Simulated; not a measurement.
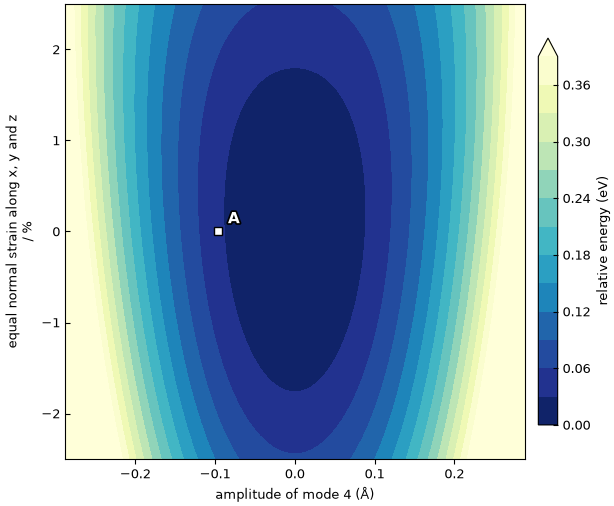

InAs (Fm-3m, No. 225; 2 atoms in the cell). The energy is mapped over a normal mode and a strain (zone-centre modes of the 2-atom cell of this scan) (x, y and z along the cube axes). Coordinates scanned: (1) amplitude of mode 4 (126 cm⁻¹), largest displacement in the unstrained cell; (2) equal normal strain along x, y and z. Nothing is relaxed (the pattern is fixed in fractional coordinates). The scan uses a 7 × 7 grid; 28 points were computed and 21 follow by symmetry. Points are written as (first, second). All energies are given in eV per cell relative to the lowest grid point. Method: DFT LDA, scalar-relativistic, plane waves, PAW. Settings: cutoff 420 eV, k-mesh 14×14×14, gaussian smearing 0.15 eV, no spin polarisation.

Drawn: filled contours, one colour for all values above the top of the scale, the point A. Between grid points the surface is interpolated.

Question: Which way does the force act at A, and how strong is it?

Answer: A, at (−0.096 Å, 0.00 %), is not a stationary point. The computed force is 0.8 eV for each Å towards larger values of the first coordinate and 0.0051 eV for each 1 % towards larger values of the second coordinate.

PAW datasets: the set soft_1.

The run behind this (2 atoms in its input) needed 13 min on one thread of Arm Neoverse N1. Command: `dft run input.yaml --threads 1 --pin off --max-ram 2048MiB --backend cpu --events-out ev --progress --plain --runs-dir out`. The host was shared, so the time is rough. The program was a development build.
